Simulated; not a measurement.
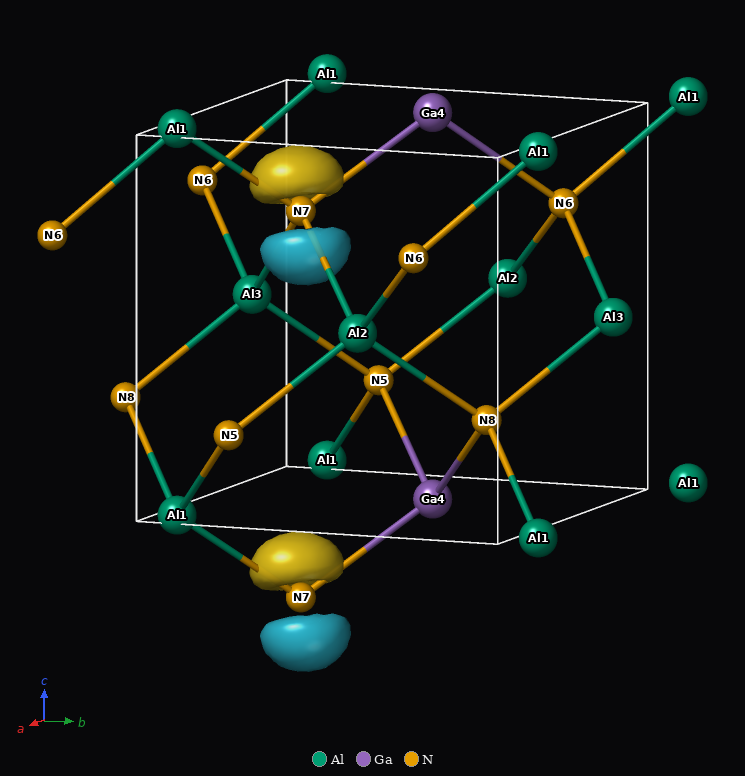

Al3GaN4: one atom of the 8-atom cell (and its periodic copies) was moved a little. Density after less density before, yellow at +0.3 and cyan at −0.3 e/Å³, seen slightly off an axis; cell a = 4.40 Å, b = 4.40 Å, c = 4.40 Å, α = 90.00°, β = 90.00°, γ = 90.00°. The lobes lie largely inside the PAW sphere, where the density is a smoothed one.

Space group P-43m; the calculation finds a residual pressure of about 5 GPa at this fixed cell. The cell comes from a database of computed structures, not from a measurement.

Theory: DFT PBE, scalar-relativistic, plane waves, PAW.

Find the displaced atom and its direction.

Answer. N7 moved towards the yellow lobe, upwards in the picture. In the run the shift was 0.10 Å roughly along [0 0 1] in the axes of the cell drawn.

How much does the computed force on the atom change?

Answer. The force on it changes by 1.89 eV/Å along the move, against it: a stiffness of about 19 eV/Å² for this sublattice shift.

Run times: 2.2 min (moved atom) and 95 s (base cell), on 2 threads of Arm Neoverse N1, with other jobs on the host.
